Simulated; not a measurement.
**Band-structure calculation of La₂Sb (part 1 of 2)**

The run: band-structure calculation of La₂Sb (I4/mmm, 6 atoms in the cell). Method and program: DFT PBE, spin-orbit coupling, plane waves, PAW.

The structure derives from an entry of the Crystallography Open Database. Figures and captions count atoms from 1; the log counts them from 0 in places.

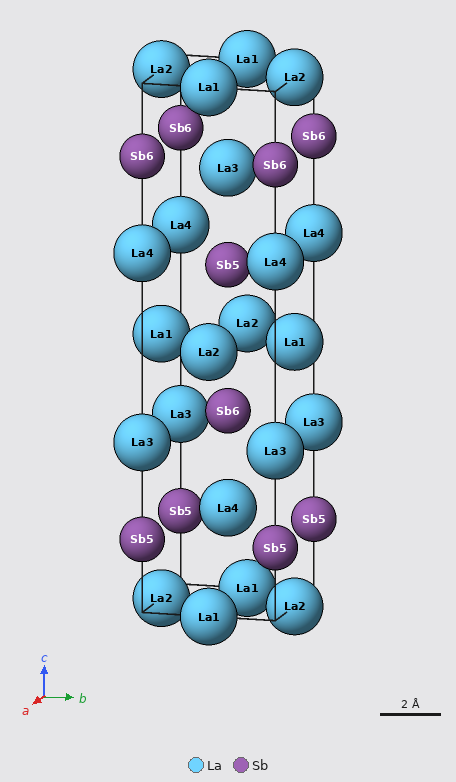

Fig. 1: The structure as given in the input (spheres-only view of the cell 2 times as large as that of the calculation, set on its symmetry axes, seen slightly off an axis; atoms are numbered from 1 in the order of the input). An atom can appear more than once, as a periodic image.

### Key numbers

- outcome: converged
- space group (tolerance 0.01 Å): I4/mmm (139)
- electrons treated: 74
- free energy: −38000.8899 eV
- Fermi energy: 11.347 eV
- gap on the k-point mesh: none (metallic)
- net moment of the cell: 0.00 μB
- integrated absolute moment: 0.00 μB
- pressure: 0.00 GPa
- largest force (length of the vector): 0.006 eV/Å
- hardware: 4 threads of Intel Xeon (Granite Rapids), 32 GiB of memory available, shared host
- wall time: 5.4 min (CPU time 22 min)
- peak memory: 5.3 GiB

### Input file
```yaml
crystal:
  lattice:
    - [-2.3302192801, 2.3302192801, 9.1071978477]
    - [2.3302192801, -2.3302192801, 9.1071978477]
    - [2.3302192801, 2.3302192801, -9.1071978477]
  atoms:
    - { symbol: La, position: [0.5, 0.0, 0.5] }
    - { symbol: La, position: [0.0, 0.5, 0.5] }
    - { symbol: La, position: [0.3212444158, 0.3212444158, 0.0] }
    - { symbol: La, position: [0.6787555842, 0.6787555842, 0.0] }
    - { symbol: Sb, position: [0.1380231791, 0.1380231791, 0.0] }
    - { symbol: Sb, position: [0.8619768209, 0.8619768209, 0.0] }
basis:
  ecutwfc: 420
  ecutrho_ratio: 4
kpoints:
  mp_grid: { grid: [8, 8, 8] }
  band_path:
    path:
      - [[0.0, 0.0, 0.0], [0.0, 0.0, 0.5], [0.25, 0.25, 0.25], [0.0, 0.5, 0.0], [0.0, 0.0, 0.0], [0.5, 0.5, -0.5], [0.26636681, 0.73363319, -0.26636681]]
      - [[-0.26636681, 0.26636681, 0.26636681], [0.0, 0.0, 0.0]]
      - [[0.0, 0.0, 0.5], [-0.03273362, 0.03273362, 0.5]]
      - [[0.5, 0.5, -0.03273362], [0.5, 0.5, -0.5]]
    npoints: 10
hamiltonian:
  xc: pbe
scf:
  occupations: { method: gaussian, width: 0.05 }
  n_extra_bands: 58
output:
  forces: true
  stress: true
  eigenvalues: true
  populations: true
  hubbard: { sites: [{ species: La, l: f }] }
  dos: { projected: true, de: 0.02, nscf_kmesh: { grid: [12, 12, 12] } }
  bader: false
  write_density: true
  write_potential: true
  elf: true
  volumetric_format: npy
magnetization:
  noncollinear: true
  spin_orbit: true
checkpoint:
  read: start.run
  write: ck
  compress: false
  write_wavefunctions: false
  write_every: 100000
```

Command:
```bash
dft run input.yaml --threads 4 --pin off --max-ram 7168MiB --backend cpu --events-out ev --progress --plain --runs-dir out
```

### The program's output
```
Warning: checkpoint.read: basis.fft_grid_basis: the saved state records [[1, 0, 1], [0, 1, 1], [0, 0, 1]]; without it this run's FFT boxes would lie on [[1, -1, 0], [0, 1, 0], [1, 0, 1]]; this run lays them on the saved basis, on which the saved density and orbitals are stored
La: projections on atomic orbitals take those of the free atom [Kr 4d10] 4f0 5s2 5p6 5d1 6s2, of charge +0.00 (hamiltonian.pseudopotentials.projection_atoms); the dataset's partial waves leave at most 8.5e-6 of an orbital's norm unspanned inside its sphere
scf.n_extra_bands = 58 over 74 filled bands (N_el = 74.0): the run solves 132 bands
Engine: dft, x86_64-unknown-linux-gnu
Pseudopotentials: kind: paw_fr
Pseudopotential: La, paw_fr, valence charge 11, recommended cutoff 420 eV (normal), La.paw#standard-fr
Pseudopotential: Sb, paw_fr, valence charge 15, recommended cutoff 420 eV (normal), Sb.paw#standard-fr
Functional definition: PBE
  parameter kappa = 0.804
  parameter beta = 0.06672455060314922
  exchange = pbe_x(kappa = kappa, mu = beta*pi^2/3)
  correlation = pbe_c(beta = beta)
non-collinear run that drives no moment, with spin-orbit: no starting moment large enough to seed its density (crystal.atoms[].spin), no starting occupations that ask for one, no magnetisation constraint and no magnetic field, so the semilocal B_xc is pinned to zero
Crystal: 6 atoms, lattice volume = 197.805 Å³
Basis set: ecut = 420 eV, 3871 PW (Γ), FFT grids on a1+a3, a2+a3, a3, exchange–correlation on 64×64×144 points (8 copies of the dense FFT grid, shifted against one another)
Bands: 132, of which v1, the nominal top of the filled ones, is band 74 counted from 1 (73 counted from 0)
Symmetry: 16 space group operations + 16 with time reversal
Magnetic group: BNS 139.532 (UNI 1192), of the structure as read, at distance tolerance 5.8e-5 Å
k-points: 59 of 512
Projection manifold: j_resolved (fully-relativistic pseudo-atomic orbitals)
Non-local potential: La, projectors of the file, l = 0: 3, l = 1: 4, l = 2: 4, l = 3: 6
Non-local potential: Sb, projectors of the file, l = 0: 2, l = 1: 4, l = 2: 4, l = 3: 4
PAW form: soft (Blöchl's): semilocal exchange-correlation on the pseudo side does not see the compensation charge
PAW one-centre angular grid: La, 590 points (default); XC on 64 Gauss nodes
PAW one-centre angular grid: Sb, 590 points (default); XC on 96 Gauss nodes
Initial density: read from a saved state, or passed on in memory by an earlier SCF of this step, an earlier step, the calling program or the single point that the run made first
Initial wavefunctions: pseudopotential atomic-orbital guess
Functional: x = pbe(κ = 0.804, μ = 0.2195149727645171), c = pbe(β = 0.06672455060314922)
iter 1 solved again at ethr=1.85e-7 eV; its pass at ethr=3.10e-3 eV (dr2=1.37e-4 eV) is discarded
SCF iter   1: F=—  HF=-38000.889743 eV  |F-HF|=—  |Δ(HF+E_count)|=         —  Δρ=6.70e-7  dr2=1.96e-9  dr2_m=0.00e0 (ungated)  ethr=1.85e-7  |M|=0.00e0 ∫|m|=0.00e0 μB  |m|>n=0.0e0 m-floor=0.0e0 τ_xc=0.0e0  β_m=0.30  ⟨swp⟩=3.6  Hψ=31218  notcnv=0
eigensolver tolerance schedule: the retry pair's looser diagonalisation over-reported the residual by 69990.74 of it (diagonalisation noise at an unbounded share of the residual, at the tolerance the schedule requests for it); recorded, not acted on — ethr = c·dr2/N_el stays at c = 1.0e-1
preconditioner: auto → Kerker (q_TF=auto, 2.316 Å⁻¹)  [metal: Δε(μ)=0.002 eV  Ē_g=4.683 eV  σ=0.050 eV  W_gap=0.03  n_scr=42 (ndim 8)  ℏωp=12.4 eV  f_vac=0.000  D(μ)=9.34/eV (n_scr^D=80)]
spin=Noncollinear: Kerker preconditioning applied to the charge; magnetization (m_x, m_y, m_z) channels mix plain (no charge-response kernel on spin).
SCF iter   2: F=—  HF=-38000.889858 eV  |F-HF|=—  |Δ(HF+E_count)|=   1.15e-4  Δρ=1.90e-7  dr2=2.74e-10  dr2_m=0.00e0 (ungated)  ethr=2.65e-12  |M|=0.00e0 ∫|m|=0.00e0 μB  |m|>n=0.0e0 m-floor=0.0e0 τ_xc=0.0e0  β_m=0.26  ⟨swp⟩=14.3  Hψ=27383  notcnv=0
SCF iter   3: F=-38000.889858 eV  HF=-38000.889858 eV  |F-HF|=8.73e-11  |Δ(HF+E_count)|=  5.09e-11  Δρ=1.29e-7  dr2=9.24e-11  dr2_m=0.00e0 (ungated)  ethr=1.00e-12  |M|=0.00e0 ∫|m|=0.00e0 μB  |m|>n=0.0e0 m-floor=0.0e0 τ_xc=0.0e0  ⟨swp⟩=4.4  Hψ=13080  notcnv=0
SCF 1 converged in 3 iterations: F = -38000.889858 eV  dr2 = 9.24e-11
  greatest PAW one-centre occupation: 0.995 electrons in one spin orbital (limit 2), on the Sb atom at site 5 (counted from 0), in its partial waves of l = 2
NSCF: frozen V_eff on 94 k-points
NSCF: frozen V_eff on 163 k-points
SCF converged after 3 iterations
Magnetization: |M| = 0.0000 μB,  M = (+0.0000, +0.0000, +0.0000) μB
Absolute magnetization: 0.0000 μB (∫|m|)
  site 0: m = (+0.0000, +0.0000, +0.0000) μB, |m| = 0.0000 μB  (R = 1.36 Å)
  site 1: m = (+0.0000, +0.0000, +0.0000) μB, |m| = 0.0000 μB  (R = 1.36 Å)
  site 2: m = (+0.0000, +0.0000, +0.0000) μB, |m| = 0.0000 μB  (R = 1.38 Å)
  site 3: m = (+0.0000, +0.0000, +0.0000) μB, |m| = 0.0000 μB  (R = 1.38 Å)
  site 4: m = (+0.0000, +0.0000, +0.0000) μB, |m| = 0.0000 μB  (R = 1.38 Å)
  site 5: m = (+0.0000, +0.0000, +0.0000) μB, |m| = 0.0000 μB  (R = 1.38 Å)
Free energy (F): -38000.889858 eV
Harris-Foulkes:  -38000.889858 eV  (|F-HF|=8.73e-11)
Internal energy: -38000.878185 eV  (E = F + TS)
E sigma→0 (E₀):  -38000.884022 eV
Entropy (-TS):   -0.011673 eV (-1.945 meV/atom)
Fermi energy:    11.347476 eV
--- Per-component energies (eV) ---
  E_band       = -452.265454
  E_kinetic    = 1188.489591
  E_local      = -4693.936481  (includes V_loc(G=0)·N_el)
  E_nonlocal   = 1107.296102
  E_hartree    = 1990.829049
  E_xc         = -836.179623
  E_vxc        = -785.425778  (∫ρ·V_xc dr)
  E_paw        = -30844.922882  (= ΣΔE_a)
  E_vpaw       = -1250.346899  (= ΣTr[D̂ρ^β])
  E_aug_tail   = -0.000004  (compensation charges beyond the density's cutoff)
  E_ewald      = -5912.453938
  E_smearing   = -0.011673  (= −TS)
  E_closure    = 0.000000  (closes the sum)
  Σ components = -38000.889858   (vs F -38000.889858, Δ=0.00e0)
--- Forces (eV/Å), atoms counted from 1 ---
  atom   1  La     0.00000000     0.00000000    -0.00000000
  atom   2  La     0.00000000    -0.00000000     0.00000000
  atom   3  La    -0.00000000     0.00000000    -0.00613056
  atom   4  La     0.00000000     0.00000000     0.00613056
  atom   5  Sb    -0.00000000     0.00000000    -0.00557737
  atom   6  Sb     0.00000000     0.00000000     0.00557737
  max |Σ_I F_I| component: 2.17e-19 eV/Å
--- Stress (GPa, compression-positive) ---
        0.003684      -0.000000      -0.000000
       -0.000000       0.003684      -0.000000
       -0.000000      -0.000000       0.001548
  P = ⅓ Tr σ = 0.0030 GPa (0.030 kbar)
--- Band table (eV; the first three rows and the last of 59) ---
  k-point 0: bands = ["-21.6370", "-21.6370", "-21.6002", "-21.6002", "-21.3908", "-21.3908", "-20.8774", "-20.8774", "-17.6874", "-17.6874", "-17.6871", "-17.6871", "-17.6856", "-17.6856", "-17.6846", "-17.6846", "-16.4506", "-16.4506", "-16.4505", "-16.4505", "-16.4477", "-16.4477", "-16.4460", "-16.4460", "-16.4443", "-16.4443", "-16.4438", "-16.4438", "-7.1296", "-7.1296", "-7.0701", "-7.0701", "-6.9888", "-6.9888", "-6.3431", "-6.3431", "-5.1479", "-5.1479", "-4.6785", "-4.6785", "-4.6423", "-4.6423", "-4.5777", "-4.5777", "-4.4987", "-4.4987", "-4.1910", "-4.1910", "-3.9687", "-3.9687", "-3.3166", "-3.3166", "2.0072", "2.0072", "2.6023", "2.6023", "7.8003", "7.8003", "9.3663", "9.3663", "9.3775", "9.3775", "9.3804", "9.3804", "9.6437", "9.6437", "10.1235", "10.1235", "10.3983", "10.3983", "10.5323", "10.5323", "10.7227", "10.7227", "11.0354", "11.0354", "11.3318", "11.3318", "11.8618", "11.8618", "11.9516", "11.9516", "12.6080", "12.6080", "12.7092", "12.7092", "12.7318", "12.7318", "12.7547", "12.7547", "12.7571", "12.7571", "12.8115", "12.8115", "12.8733", "12.8733", "12.9342", "12.9342", "13.0007", "13.0007", "13.0087", "13.0087", "13.1468", "13.1468", "13.1534", "13.1534", "13.1961", "13.1961", "13.2495", "13.2495", "13.2563", "13.2563", "13.3649", "13.3649", "13.3993", "13.3993", "13.4296", "13.4296", "13.4396", "13.4396", "13.4618", "13.4618", "13.5154", "13.5154", "13.5595", "13.5595", "13.6048", "13.6048", "13.7728", "13.7728", "13.7898", "13.7898"]
```
